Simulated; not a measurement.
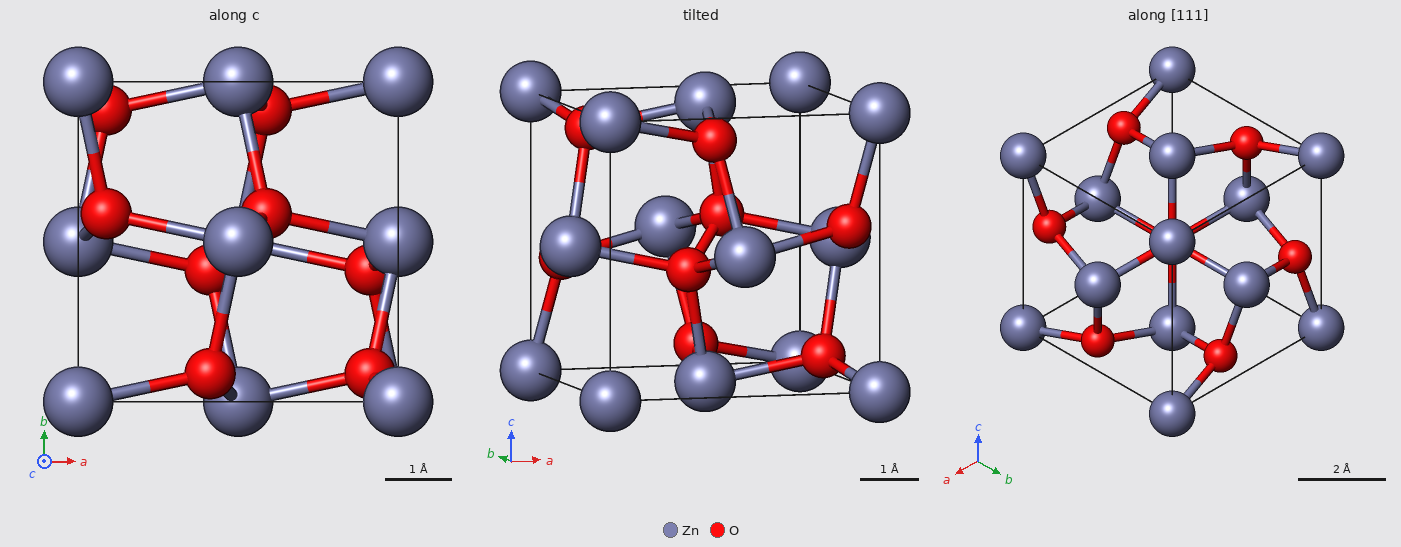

We look at a ball-and-stick model of the crystal along the c axis, slightly off an axis and along [111]. Thin lines show the conventional unit cell, with boundary atoms drawn in all their periodic places.

Sticks join O–O up to 1.53 Å, O–Zn up to 2.44 Å (cut-off distances).

> Determine the stoichiometry.

ZnO₂. The cell holds 4 Zn, 8 O, counting shared atoms by their share.

> State the lattice type.

Primitive cubic.

> Which of the 230 space groups is it?

Pa-3 (No. 205), with Zn on 4a and O on 8c.

> To which structure type does it belong?

Pyrite.

Starting structure: a structure listed in the Materials Project, with elements exchanged, so it need not be a known form of the compound. Relaxation method: DFT r2SCAN, scalar-relativistic, plane waves, PAW.

Run time: the r2SCAN cell relaxation behind this (12 atoms in its input) took 26 s on 2 threads of Arm Neoverse V1, with a peak memory of 0.66 GiB. The host was shared, and the program was a development build.
